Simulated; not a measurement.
**Energy of GaCo along a strain of the cell**

System: GaCo (2 atoms in the cell).
Method: DFT PBE, scalar-relativistic, plane waves, PAW, spin-polarised.

The 5 runs differ only in the geometry, by a strain of the cell at fixed fractional positions. Against run 3, the strain is εyy = −0.01 η, εyz = η and εzz = −0.01 η. The structure derives from an entry of the Crystallography Open Database.

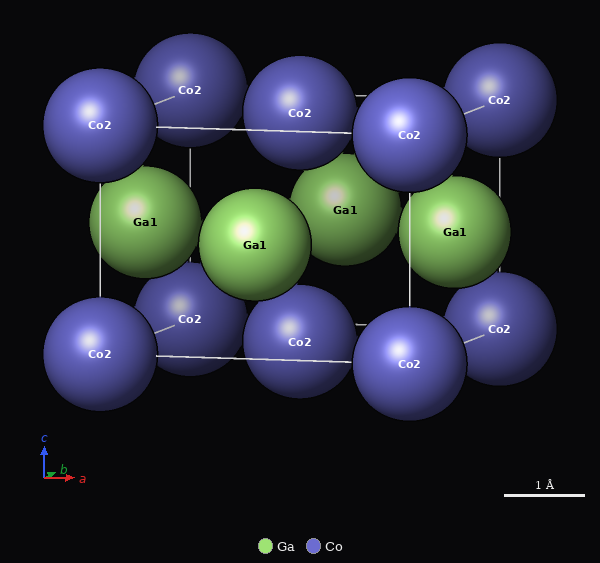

Figure 1. The structure of run 3 (spheres-only view of the cell 2 times as large as that of the calculation, set on its symmetry axes, seen slightly off an axis; atoms are numbered from 1 in the order of the input). An atom can appear more than once, as a periodic image.

### Input of run 3
```yaml
crystal:
  lattice:
    - [2.8831, 0.0, 0.0]
    - [0.0, 2.8831, 0.03603875]
    - [0.0, 0.03603875, 2.8831]
  atoms:
    - { symbol: Ga, position: [0.5, 0.5, 0.5] }
    - { symbol: Co, position: [0.0, 0.0, 0.0], spin: 0.32 }
basis:
  ecutwfc: 420
kpoints:
  mp_grid: { grid: [16, 16, 16] }
hamiltonian:
  xc: pbe
scf:
  occupations: { method: gaussian, width: 0.15 }
output:
  forces: true
  stress: true
  eigenvalues: true
  populations: true
magnetization:
  spin_polarized: true
```

Command:
```bash
dft run input.yaml --threads 1 --pin off --max-ram 2560MiB --backend cpu --events-out ev --progress --plain --runs-dir out
```

Run 4 differs from it as follows:
```diff
-    - [0.0, 2.8831, 0.03603875]
-    - [0.0, 0.03603875, 2.8831]
+    - [0.0, 2.8831, 0.10811625]
+    - [0.0, 0.10811625, 2.8831]
```

### Results, with one run withheld

```csv
run,strain parameter η (%),"free energy per atom, from the lowest run given (meV)",pressure (GPa)
1,−6.2510,37.02,1.96
2,−3.7506,7.38,0.31
3,0.0000,0.00,−0.09
4,2.5004,?,?
5,3.1255,27.74,1.44
```

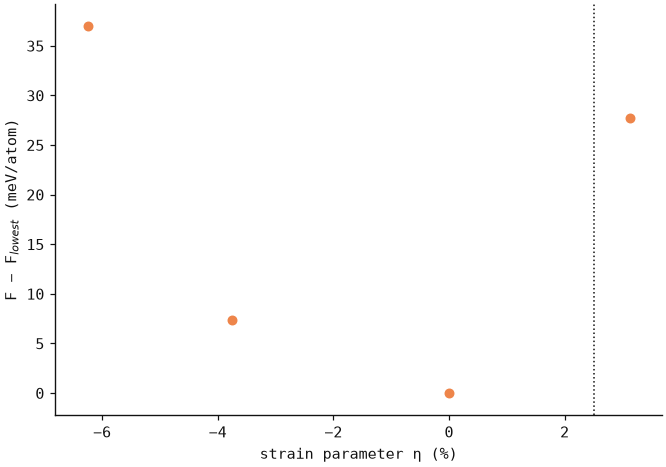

Figure 2. Free energy per atom of the runs given; the dotted line marks run 4.

What should run 4 give?

A quadratic polynomial in the coordinate, fitted to the 4 runs given, misses them by at most 0.02 meV per atom. With x = η + 1.7190, it reads F = −2.1319 − 1.4819 x + 1.5789 x² (meV per atom). At run 4 it gives 19.73 meV per atom, and the run itself gives 19.70. The fit has its minimum at η = −1.2497 %.

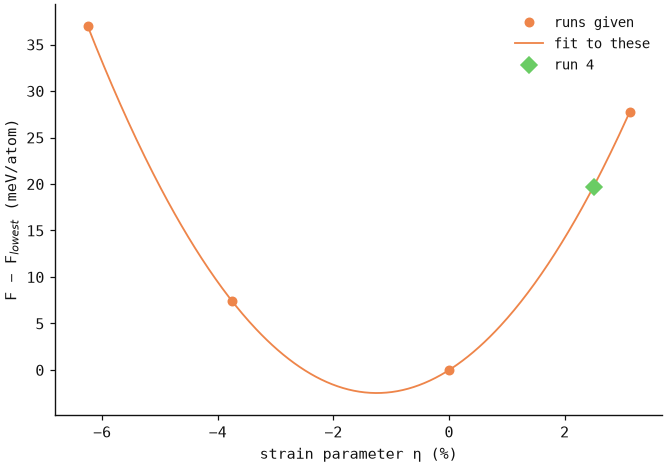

Figure 3. The fit and the withheld run.

### Output, shortened to warnings, some set-up lines, iterations and results (run 4)
```
WARN: the net moment that the starting moments add up to was not kept: the SCF closed with a net magnetisation of 3.0e-2 μB in size, at most 0.1 of the 0.32 μB that the starting moments add up to as vectors. Its absolute magnetisation is 4.0e-2 μB, where they sum to 0.32 μB in size (1 site): that figure counts also what cancels out within the cell. The system's net moment may be that small; this …
Basis set: ecut = 420 eV, 465 PW (Γ), exchange–correlation on 40×40×40 points (8 copies of the dense FFT grid, shifted against one another)
Symmetry: 8 space group operations
k-points: 657 of 4096
Initial density: superposition of atomic densities (chi_scale 0.1, normalization cell)
[...]
SCF iter   1: F=—  HF=-8908.080881 eV  |F-HF|=—  |Δ(HF+E_count)|=         —  Δρ=4.41e-2 (↑4.41e-2 ↓2.66e-2)  dr2=5.74e-1  dr2_m=6.31e-2  M=0.105 μB ∫|m|=0.140 μB  β_m=0.30  …
SCF iter   2: F=—  HF=-8908.308650 eV  |F-HF|=—  |Δ(HF+E_count)|=   2.28e-1  Δρ=2.65e-2 (↑1.73e-2 ↓2.65e-2)  dr2=3.83e-1  dr2_m=2.42e-2  M=0.117 μB ∫|m|=0.154 μB  β_m=0.38  …
SCF iter   3: F=—  HF=-8909.003431 eV  |F-HF|=—  |Δ(HF+E_count)|=   6.95e-1  Δρ=1.39e-2 (↑1.35e-2 ↓1.39e-2)  dr2=6.90e-2  dr2_m=1.23e-2  M=0.111 μB ∫|m|=0.147 μB  β_m=0.52  …
SCF iter   4: F=—  HF=-8909.511718 eV  |F-HF|=—  |Δ(HF+E_count)|=   5.08e-1  Δρ=1.40e-2 (↑9.10e-3 ↓1.40e-2)  dr2=1.12e-1  dr2_m=1.47e-3  M=0.105 μB ∫|m|=0.140 μB  β_m=0.52  …
SCF iter   5: F=—  HF=-8909.619870 eV  |F-HF|=—  |Δ(HF+E_count)|=   1.08e-1  Δρ=6.12e-3 (↑3.68e-3 ↓6.12e-3)  dr2=1.87e-2  dr2_m=3.86e-4  M=0.099 μB ∫|m|=0.133 μB  β_m=0.76  …
[... 8 lines ...]
SCF iter  14: F=—  HF=-8909.644887 eV  |F-HF|=—  |Δ(HF+E_count)|=   8.43e-9  Δρ=9.20e-6 (↑8.72e-6 ↓9.20e-6)  dr2=2.73e-10  dr2_m=1.75e-8  M=0.032 μB ∫|m|=0.042 μB  β_m=0.73  …
SCF iter  15: F=—  HF=-8909.644887 eV  |F-HF|=—  |Δ(HF+E_count)|=   2.57e-8  Δρ=1.85e-6 (↑1.36e-6 ↓1.85e-6)  dr2=3.49e-11  dr2_m=5.55e-10  M=0.031 μB ∫|m|=0.040 μB  β_m=0.86  …
SCF iter  16: F=—  HF=-8909.644887 eV  |F-HF|=—  |Δ(HF+E_count)|=   1.41e-9  Δρ=3.32e-7 (↑1.05e-7 ↓3.32e-7)  dr2=1.89e-11  dr2_m=5.58e-12  M=0.030 μB ∫|m|=0.039 μB  β_m=0.93  …
SCF iter  17: F=-8909.644887 eV  HF=-8909.644887 eV  |F-HF|=3.64e-11  |Δ(HF+E_count)|=  3.82e-11  Δρ=2.55e-7 (↑2.55e-7 ↓2.45e-7)  dr2=4.09e-11  dr2_m=3.86e-14  M=0.030 μB …
SCF 1 converged in 17 iterations: F = -8909.644887 eV  dr2 = 4.09e-11
WARN: the net moment that the starting moments add up to was not kept: the SCF closed with a net magnetisation of 3.0e-2 μB in size, at most 0.1 of the 0.32 μB that the starting moments add up to as vectors. Its absolute magnetisation is 4.0e-2 μB, where they sum to 0.32 μB in size (1 site): that …
SCF converged after 17 iterations
Magnetization: 0.0301 μB (15.0150 up, 14.9850 down)
Absolute magnetization: 0.0391 μB (∫|ρ↑−ρ↓|, with the PAW one-centre terms)
Spin contamination: 0.0002 ħ² per cell (⟨S²⟩ above its minimum at these occupations)
Per-site moments (μB) at R_I (Å): [(-0.0012113523790386713, 1.0043620112626637), (0.03440585854361813, 1.0043620112626637)]
Free energy (F): -8909.644887 eV
Harris-Foulkes:  -8909.644887 eV  (|F-HF|=3.64e-11)
Internal energy: -8909.630967 eV  (E = F + TS)
E sigma→0 (E₀):  -8909.637927 eV
Entropy (-TS):   -0.013921 eV (-6.960 meV/atom)
Fermi energy:    16.822140 eV
--- Per-component energies (eV) ---
  E_band       = -218.607957
  E_kinetic    = 573.447410
  E_local      = -4496.285142  (includes V_loc(G=0)·N_el)
  E_nonlocal   = 884.647727
  E_hartree    = 1995.896082
  E_xc         = -228.958648
  E_vxc        = -264.505302  (∫ρ·V_xc dr)
  E_paw        = -3508.416203  (= ΣΔE_a)
  E_vpaw       = -907.705182  (= ΣTr[D̂ρ^β])
  E_aug_tail   = -0.000048  (compensation charges beyond the density's cutoff)
  E_ewald      = -4129.962144
  E_smearing   = -0.013921  (= −TS)
  E_closure    = -0.000000  (closes the sum)
  Σ components = -8909.644887   (vs F -8909.644887, Δ=0.00e0)
--- Forces (eV/Å), atoms counted from 1 ---
  atom   1  Ga     0.00000000     0.00000000     0.00000000
  atom   2  Co    -0.00000000     0.00000000    -0.00000000
  max |Σ_I F_I| component: 7.89e-31 eV/Å
--- Stress (GPa, compression-positive) ---
        1.167011       0.000000       0.000000
        0.000000       0.904082      -7.891378
       -0.000000      -7.891378       0.904082
  P = ⅓ Tr σ = 0.9917 GPa (9.917 kbar)
--- Löwdin populations: 2 sites ---
  site symbol       q [e]    m [muB]
[...]
```

Timing: 5 timed runs behind this (PBE single point; inputs of 2 atoms) took 32 s to 5 min of wall time each (median 47 s), on one thread of virtual AMD Turin (Zen 5). The hosts were shared with other jobs. The program was a development build.
